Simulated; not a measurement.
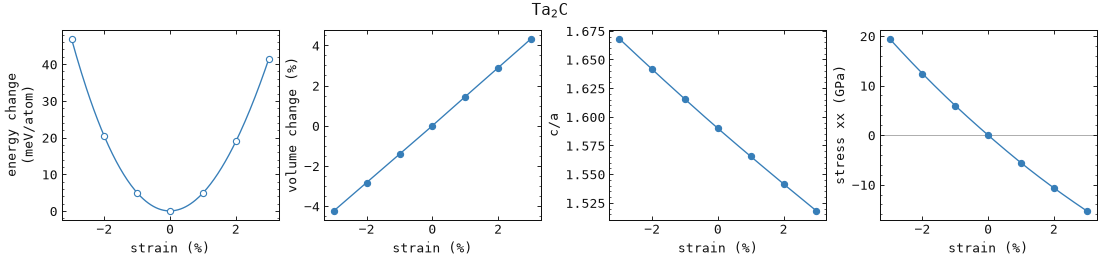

The picture above shows the energy change, volume change, c/a and stress xx against strain for Ta₂C, space group P-3m1 (No. 164).

Cell as given: a = 3.095 Å, b = 3.095 Å, c = 4.921 Å, α = 90.00°, β = 90.00°, γ = 120.00°; 3 atoms.

Calculation: energy, stress and cell of a relaxed crystal along a series of strains, atoms and what the cell freedom names relaxed within the symmetry; stress is positive in compression; plane waves with PAW datasets, Γ-centred k mesh; energies extrapolated to zero smearing. Level: PBEsol, no spin polarisation.

wave cutoff 420 eV; k mesh 18×18×10; occupations Gaussian; smearing width 0.1 eV; strain kind biaxial in the ab plane; cell freedom length and tilt of c free.

The stress yy equals the stress xx.

> Is the given structure stable along this path?

Yes: the energy rises on both sides of the starting structure, which is therefore a minimum along this path.

> How does the volume change vary with strain?

It rises from −4.24 % at strain −3 % to 4.33 % at 3 %.

> Read off the course of the c/a.

It falls from 1.6681 at strain −3 % to 1.5179 at 3 %.

> What does the stress xx do across the range?

It falls from 19.44 GPa at strain −3 % to −15.30 GPa at 3 %, and changes sign near 0 %.

> Is there a gap?

No, the levels on the k mesh show a metal at every point.

Wall time of the runs with 3 atoms in the input: PBEsol single point, 12 s; PBEsol cell relaxation (6 runs), 71 to 95 s each. They ran on one thread of Arm Neoverse V1. Launch command: `dft run input.yaml --threads 1 --pin off --max-ram 2560MiB --backend cpu --events-out ev --progress --plain --runs-dir out`. The times give a sense of scale, and aren't a controlled comparison. The hosts were shared with other jobs. The program was a development build.
